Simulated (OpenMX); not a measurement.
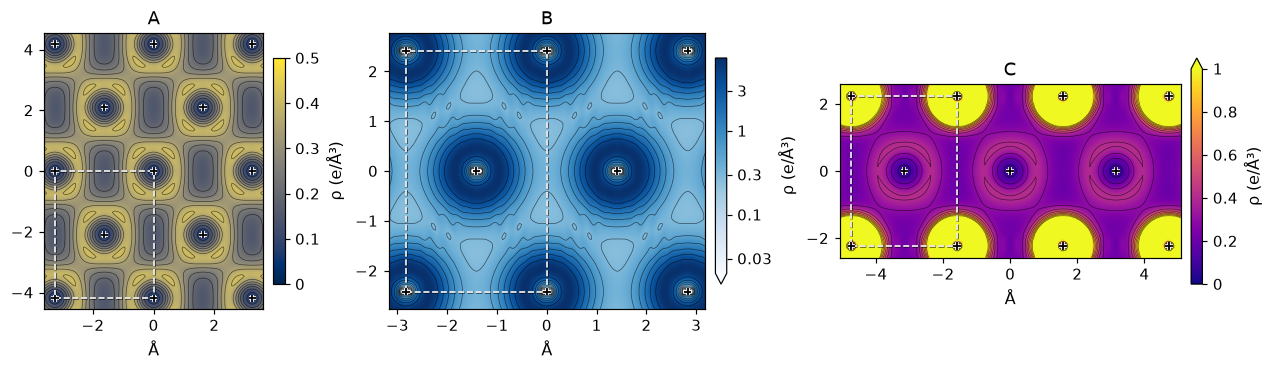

The valence electron density of 3 systems, each on a plane through atoms (crosses mark nuclei in the plane).

Computed with OpenMX 3.8.5, Kohn-Sham DFT of a periodic cell, PBE, OpenMX 2013 PBE set.

System 1: Si, the (101) plane of the conventional cell. Space group I4/mmm; a cell that goes back to a database of computed crystals (as listed there, or changed since), not necessarily the ambient phase; computed pressure about 4 GPa in this cell.

```cif
data_structure
_symmetry_space_group_name_H-M 'P 1'
_symmetry_Int_Tables_number 1
_cell_length_a 3.2538
_cell_length_b 3.2538
_cell_length_c 2.6407
_cell_angle_alpha 90.000
_cell_angle_beta 90.000
_cell_angle_gamma 90.000
_cell_volume 27.96
loop_
_atom_site_label
_atom_site_type_symbol
_atom_site_fract_x
_atom_site_fract_y
_atom_site_fract_z
_atom_site_occupancy
Si1 Si 0.00000 0.00000 0.00000 1
Si2 Si 0.50000 0.50000 0.50000 1
```

System 2: Pt, the (011̄) plane of the conventional cell. Space group I4/mmm.

```
Pt
1.0
     2.00012   -2.00012    0.00000
     2.00012    2.00012    0.00000
     0.00000    0.00000    3.92180
Pt
2
Direct
  0.00000 0.00000 0.00000
  0.50000 0.50000 0.50000
```

System 3: NbSi, the (011̄) plane of the conventional cell. Space group Pm-3m; a generated structure, not necessarily the stable one.

```
Nb Si
1.0
     3.15644    0.00000    0.00000
     0.00000    3.15644    0.00000
     0.00000    0.00000    3.15644
Nb Si
1 1
Cartesian
  0.0000 0.0000 0.0000
  1.5782 1.5782 1.5782
```

Which map belongs to which system?

Answer. Panel A is system 1, Si: the plane holds Si. Si–Si (2.65 Å): ρ at the midpoint is about 0.32 e/Å³. Panel B is system 2, Pt: the plane holds Pt. Pt–Pt (2.80 Å): ρ at the midpoint is about 0.37 e/Å³. Panel C is system 3, NbSi: the plane holds Nb and Si. Nb–Si (2.73 Å): ρ at the midpoint is about 0.3 e/Å³.

Wall times: PBE single point (2 runs), 24 s to 2.6 min each; PBE band structure (2 atoms), 1.7 min. They ran on one thread of various AMD EPYC, Arm Neoverse and Intel Xeon processors. Launch command of the longest: `openmx Pt.dat -nt 1 > Pt.std`. The times give a sense of scale, and aren't a controlled comparison. The hosts were shared with other jobs.
